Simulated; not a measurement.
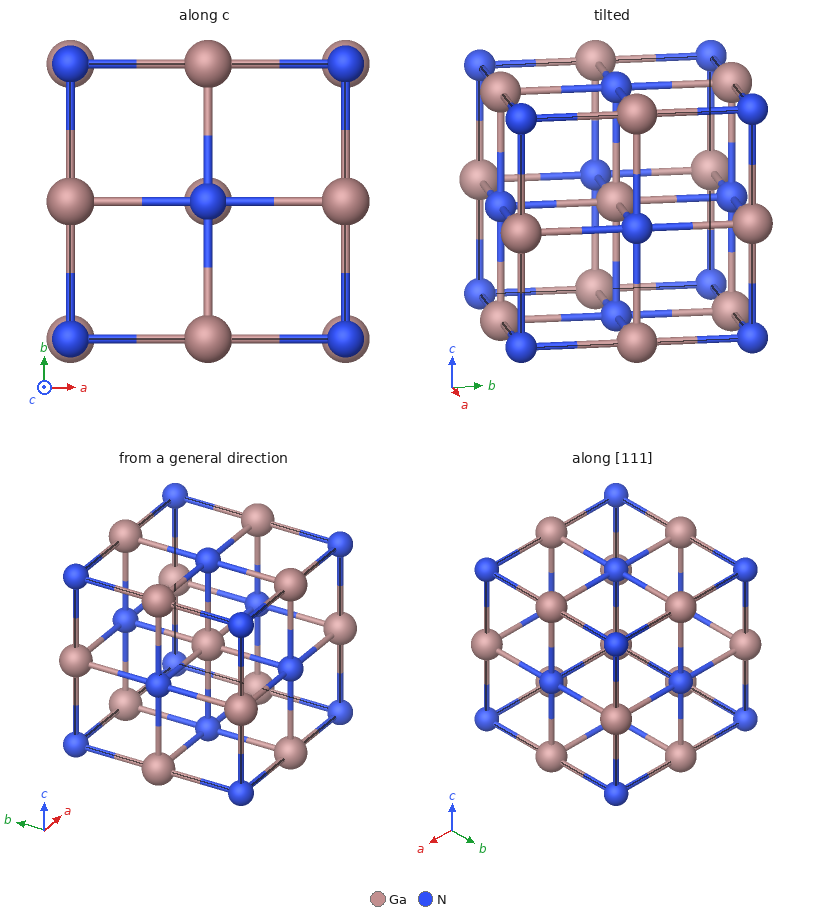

A ball-and-stick rendering, viewed along the c axis, slightly off an axis, from a general direction and along [111]. The conventional unit cell is drawn as a box.

The box has a = 4.07 Å, b = 4.07 Å, c = 4.07 Å, α = 90.00°, β = 90.00°, γ = 90.00°.

Sticks mark Ga–N up to 2.51 Å (cut-off distances).

Which compound is drawn?

GaN. The cell holds 4 Ga, 4 N, counting shared atoms by their share.

Identify the space group.

Fm-3m (No. 225), with Ga on 4b and N on 4a.

Which textbook structure type do you recognise?

Rock salt (NaCl type).

Describe the coordination of Ga.

Each Ga has six N in an octahedral arrangement at about 2.0 Å.

What kind of network do the bonds form?

The bonds build a three-dimensional framework.

Its origin is a structure listed in the Materials Project, with elements exchanged, so it need not be a known form of the compound. The cell was then strained or its atoms displaced on purpose. It was the input of a calculation with the program.

At this level of theory the cell isn't at rest (compressed, at 42 GPa), so its distances can differ from those at equilibrium, the more so the softer the solid.

Timing: the PBE single point behind this (2 atoms in its input) took 3.4 s on one thread (processor not recorded). Command: `dft run input.yaml --threads 1 --pin off --max-ram 1331MiB --backend cpu --events-out ev --progress --plain --runs-dir out`. The program was a development build.
